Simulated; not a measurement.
# Ti₃Al₅: single-point calculation

- system: Ti₃Al₅ (P1, 8 atoms in the cell)
- method: DFT r2SCAN, scalar-relativistic, plane waves, PAW, no spin polarisation

The structure derives from a Materials Project entry. It belongs to a series of runs on one base structure; here: all atoms moved at random (sigma 0.06 A a component), cell strained at random (sigma 0.03). Figures and captions count atoms from 1; the log counts them from 0 in places.

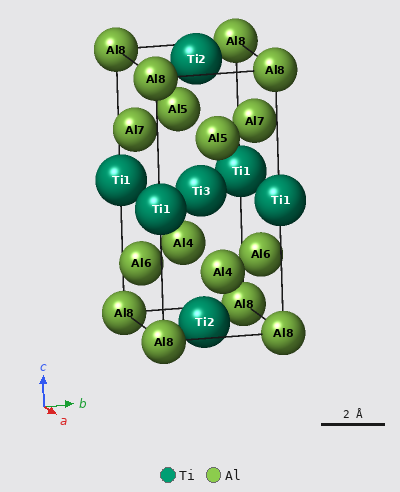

**Figure 1.** The structure (spheres-only view of the cell of the calculation, seen slightly off an axis; atoms are numbered from 1 in the order of the input). An atom can appear more than once, as a periodic image.

**Input**
```yaml
crystal:
  lattice:
    - [4.0053390489, -0.0295890131, -0.1923662796]
    - [-0.0295890131, 4.0642862901, -0.0194909852]
    - [-0.4108051213, -0.0416237013, 8.5450905075]
  atoms:
    - { symbol: Ti, position: [-0.0074222627, 0.0105040007, 0.5015804509] }
    - { symbol: Ti, position: [0.5078516734, 0.501188837, 0.0028189003] }
    - { symbol: Ti, position: [0.4982908006, 0.510142794, 0.5000877195] }
    - { symbol: Al, position: [0.0051050342, 0.5083395972, 0.2483330966] }
    - { symbol: Al, position: [0.0142526572, 0.4967604343, 0.7575064864] }
    - { symbol: Al, position: [0.5039323692, -0.0073619766, 0.2426250834] }
    - { symbol: Al, position: [0.4749633138, -0.016810958, 0.7478915829] }
    - { symbol: Al, position: [0.0030264143, -0.0027627286, -0.0008433199] }
basis:
  ecutwfc: 500
kpoints:
  mp_grid: { grid: [10, 10, 6] }
hamiltonian:
  xc: r2scan
scf:
  occupations: { method: gaussian, width: 0.15 }
output:
  forces: true
  stress: true
  eigenvalues: true
```

Machine: 2 threads of AMD EPYC (Zen 3), 32 GiB of memory available, shared host.

Run as:
```bash
dft run input.yaml --threads 2 --pin off --max-ram 5120MiB --backend cpu --events-out ev --progress --plain --runs-dir out
```

**Log**
```
Engine: dft, x86_64-unknown-linux-gnu
Pseudopotentials: kind: paw
Pseudopotential: Ti, paw, valence charge 12, recommended cutoff 500 eV (meta_gga), Ti.paw
Pseudopotential: Al, paw, valence charge 3, recommended cutoff 500 eV (meta_gga), Al.paw
Functional definition: r2SCAN
  parameter k0 = 0.174
  parameter k1 = 0.065
  parameter a1 = 4.9479
  exchange = r2scan_x(k0 = k0, k1 = k1, a1 = a1)
  correlation = r2scan_c
Crystal: 8 atoms, lattice volume = 138.772 Å³
Basis set: ecut = 500 eV, 3555 PW (Γ), exchange–correlation on 120×120×256 points (64 copies of the dense FFT grid, shifted against one another)
Bands: 34, of which v1, the nominal top of the filled ones, is band 26 counted from 1 (25 counted from 0)
Symmetry: 1 space group operations
Space group: P1 (ITA 1), of the structure as read, at distance tolerance 5.2e-5 Å
k-points: 304 of 600 (time reversal used)
Non-local potential: Ti, projectors of the file, l = 0: 3, l = 1: 2, l = 2: 3, l = 3: 1
Non-local potential: Al, projectors of the file, l = 0: 2, l = 1: 2, l = 2: 1
PAW form: soft (Blöchl's): semilocal exchange-correlation on the pseudo side does not see the compensation charge
PAW frozen core: Ti, regenerated for the run's functional (the file was generated under x = pbe(κ = 0.804, μ = 0.2195149727645171), c = pbe(β = 0.06672455060314922))
PAW frozen core: Al, regenerated for the run's functional (the file was generated under x = pbe(κ = 0.804, μ = 0.2195149727645171), c = pbe(β = 0.06672455060314922))
PAW one-centre angular grid: Ti, 590 points (default); XC on 160 Gauss nodes
PAW one-centre angular grid: Al, 302 points (default); XC on 160 Gauss nodes
Initial density: superposition of atomic densities (neutral atoms: chi_scale 0, normalization atom), corrected by the library's trained network
Initial wavefunctions: pseudopotential atomic-orbital guess
Functional: x = r2scan, c = r2scan; τ floored in thin density (d = 2e-4 eV/Å³)
SCF iter   1: F=—  HF=-10217.788913 eV  |F-HF|=—  |Δ(HF+E_count)|=         —  Δρ=1.61e-2  dr2=8.27e-1  dr2_τ=6.39e-2  ethr=1.77e-3  ⟨swp⟩=6.5  Hψ=47955  notcnv=0
preconditioner: auto → Kerker (q_TF=auto, 2.309 Å⁻¹)  [metal: Δε(μ)=0.006 eV  Ē_g=4.774 eV  σ=0.150 eV  W_gap=0.02  n_scr=34 (ndim 8)  ℏωp=16.4 eV  f_vac=0.000  D(μ)=5.46/eV (n_scr^D=44)]
SCF iter   2: F=—  HF=-10217.876000 eV  |F-HF|=—  |Δ(HF+E_count)|=   8.71e-2  Δρ=1.58e-2  dr2=7.01e-1  dr2_τ=3.87e-2  ethr=1.62e-3  ⟨swp⟩=3.3  Hψ=20365  notcnv=0  defer=589
SCF iter   3: F=—  HF=-10217.837756 eV  |F-HF|=—  |Δ(HF+E_count)|=   3.82e-2  Δρ=4.17e-3  dr2=8.86e-2  dr2_τ=1.57e-3  ethr=1.37e-3  ⟨swp⟩=2.1  Hψ=13079  notcnv=0  defer=589
SCF iter   4: F=—  HF=-10217.835472 eV  |F-HF|=—  |Δ(HF+E_count)|=   2.28e-3  Δρ=2.27e-3  dr2=1.34e-2  dr2_τ=3.30e-4  ethr=1.74e-4  ⟨swp⟩=1.0  Hψ=9876  notcnv=0  defer=581
SCF iter   5: F=—  HF=-10217.837009 eV  |F-HF|=—  |Δ(HF+E_count)|=   1.54e-3  Δρ=3.49e-3  dr2=3.51e-2  dr2_τ=1.36e-3  ethr=2.63e-5  ⟨swp⟩=2.0  Hψ=12815  notcnv=0  defer=579  recentre
SCF iter   6: F=—  HF=-10217.834852 eV  |F-HF|=—  |Δ(HF+E_count)|=   2.16e-3  Δρ=4.34e-4  dr2=2.97e-4  dr2_τ=8.99e-6  ethr=2.63e-5  ⟨swp⟩=2.0  Hψ=11834  notcnv=0  defer=573
SCF iter   7: F=—  HF=-10217.834850 eV  |F-HF|=—  |Δ(HF+E_count)|=   1.80e-6  Δρ=1.08e-4  dr2=1.62e-5  dr2_τ=1.82e-6  ethr=5.83e-7  ⟨swp⟩=2.0  Hψ=13903  notcnv=0  defer=571
SCF iter   8: F=—  HF=-10217.834846 eV  |F-HF|=—  |Δ(HF+E_count)|=   3.89e-6  Δρ=3.92e-5  dr2=6.73e-6  dr2_τ=1.00e-7  ethr=3.18e-8  ⟨swp⟩=2.3  Hψ=14097  notcnv=0  defer=570
SCF iter   9: F=—  HF=-10217.834846 eV  |F-HF|=—  |Δ(HF+E_count)|=   3.20e-7  Δρ=1.53e-5  dr2=1.21e-6  dr2_τ=8.54e-9  ethr=1.32e-8  ⟨swp⟩=1.0  Hψ=9773  notcnv=0  defer=569
SCF iter  10: F=-10217.834846 eV  HF=-10217.834846 eV  |F-HF|=8.20e-8  |Δ(HF+E_count)|=   3.06e-9  Δρ=4.20e-6  dr2=8.88e-8  dr2_τ=8.64e-10  ethr=1.96e-10  ⟨swp⟩=8.8  Hψ=41935  notcnv=0
SCF 1 converged in 10 iterations: F = -10217.834846 eV  dr2 = 8.88e-8
  greatest PAW one-centre occupation: 1.001 electrons in one spin orbital (limit 2), on the Ti atom at site 0 (counted from 0), in its partial waves of l = 1
```

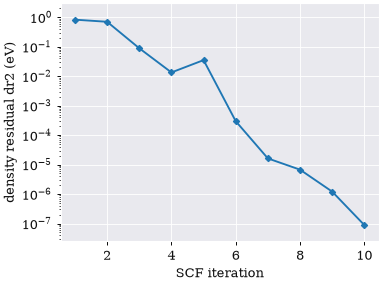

**Figure 2.** Convergence of the self-consistent field: density residual dr2 against the SCF iteration. The residual comes down, with one marked jump up, by a factor of about 2.5, at step 5.

```
SCF converged after 10 iterations
Free energy (F): -10217.834846 eV
Harris-Foulkes:  -10217.834846 eV  (|F-HF|=8.20e-8)
Internal energy: -10217.769202 eV  (E = F + TS)
E sigma→0 (E₀):  -10217.802024 eV
Entropy (-TS):   -0.065644 eV (-8.205 meV/atom)
Fermi energy:    9.465433 eV
--- Per-component energies (eV) ---
  E_band       = -578.819814
  E_kinetic    = 927.417939
  E_local      = -3768.210510  (includes V_loc(G=0)·N_el)
  E_nonlocal   = 72.429741
  E_hartree    = 1632.954005
  E_xc         = -460.068173
  E_vxc        = -550.758547  (∫ρ·V_xc dr)
  E_paw        = -5536.866430  (= ΣΔE_a)
  E_vpaw       = -558.883038  (= ΣTr[D̂ρ^β])
  E_aug_tail   = 0.000269  (compensation charges beyond the density's cutoff)
  E_vtau       = 33.268383  (kinetic-family band-sum trace: ∫τ·v_τ [+ j·A + Jᵃ·Aᵃ] dr)
  E_ewald      = -3084.365132
  E_core_change = -1.060912  (= ΣΔE_core)
  E_smearing   = -0.065644  (= −TS)
  E_closure    = 0.000000  (closes the sum)
  Σ components = -10217.834846   (vs F -10217.834846, Δ=0.00e0)
--- Forces (eV/Å), atoms counted from 1 ---
  atom   1  Ti     0.15898169    -0.22139211    -0.16744459
  atom   2  Ti    -0.19881870    -0.13996365    -0.17394480
  atom   3  Ti    -0.02861346    -0.21076060    -0.02643235
  atom   4  Al    -0.19570942    -0.18900802     0.25668730
  atom   5  Al    -0.47591985    -0.09294536    -0.54157213
  atom   6  Al     0.05985210     0.30919448     0.56506592
  atom   7  Al     0.73566978     0.46322263     0.15758554
  atom   8  Al    -0.05541812     0.08156665    -0.06992615
  max |Σ_I F_I| component: 8.60e-5 eV/Å
--- Stress (GPa, compression-positive) ---
       -6.915496       1.258424       7.830787
        1.258424      -9.764172       0.883722
        7.830787       0.883722      -6.913331
  P = ⅓ Tr σ = -7.8643 GPa (-78.643 kbar)
--- Band table (eV; the first three rows and the last of 304) ---
  k-point 0: bands = ["-49.8647", "-49.7184", "-49.4633", "-25.1177", "-25.0945", "-25.0858", "-25.0385", "-24.9616", "-24.9439", "-24.7596", "-24.5461", "-24.5048", "-0.5888", "1.1202", "2.8537", "6.7131", "7.1877", "7.4590", "7.5144", "7.7423", "7.7816", "8.1104", "8.4079", "8.6640", "9.2990", "9.5716", "9.6390", "10.0267", "10.6025", "10.8878", "11.4046", "11.5533", "11.7173", "11.8489"]
  k-point 1: bands = ["-49.8647", "-49.7184", "-49.4633", "-25.1176", "-25.0944", "-25.0859", "-25.0386", "-24.9616", "-24.9439", "-24.7596", "-24.5461", "-24.5048", "-0.5437", "0.9345", "3.1440", "6.5517", "6.7555", "7.4488", "7.4967", "7.7163", "8.0937", "8.2960", "8.3604", "8.6638", "9.3621", "9.6258", "9.6873", "10.0276", "10.4406", "10.9828", "11.4378", "11.5602", "11.6756", "11.7473"]
  k-point 2: bands = ["-49.8647", "-49.7184", "-49.4633", "-25.1175", "-25.0943", "-25.0860", "-25.0386", "-24.9616", "-24.9439", "-24.7596", "-24.5461", "-24.5049", "-0.4300", "0.6120", "3.7819", "5.6879", "6.8056", "7.4163", "7.4851", "7.6808", "8.0807", "8.2716", "8.6607", "8.8299", "9.4651", "9.6848", "9.8030", "10.0289", "10.1748", "11.1154", "11.3206", "11.5287", "11.7149", "11.7916"]
  k-point 303: bands = ["-49.8635", "-49.7061", "-49.4737", "-25.1255", "-25.1052", "-25.0790", "-25.0430", "-25.0137", "-25.0004", "-24.7660", "-24.5098", "-24.4735", "3.2805", "3.9743", "4.1255", "4.5849", "4.8213", "4.9735", "5.3585", "5.4580", "6.9439", "7.0569", "7.9568", "8.2290", "8.6675", "8.7597", "8.9928", "10.6247", "10.7965", "11.1202", "11.4033", "11.4237", "11.6179", "11.6637"]
```

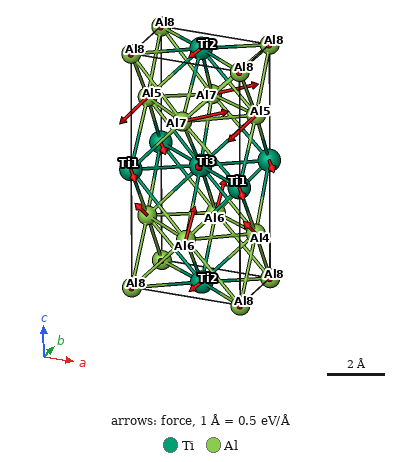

**Figure 3.** Forces on the atoms as red arrows (ball-and-stick view of the cell of the calculation, seen slightly off an axis; atoms are numbered from 1 in the order of the input). The largest act on Al7 (0.88 eV/Å); Al5 (0.73 eV/Å); Al6 (0.65 eV/Å); Al4 (0.37 eV/Å), among others. The geometry is not a stationary point of this energy.

**Key numbers**

```tsv
quantity	value
outcome	converged
space group (tolerance 0.01 Å)	P1 (1)
electrons treated	51
free energy	−10217.8348 eV
Fermi energy	9.465 eV
gap on the k-point mesh	none (metallic)
pressure	−7.86 GPa
largest force (length of the vector)	0.884 eV/Å
wall time	4 min (CPU time 8 min)
peak memory	1.6 GiB
```

The cell is under a tension of 7.9 GPa at this level, so it is not at its volume of zero pressure.
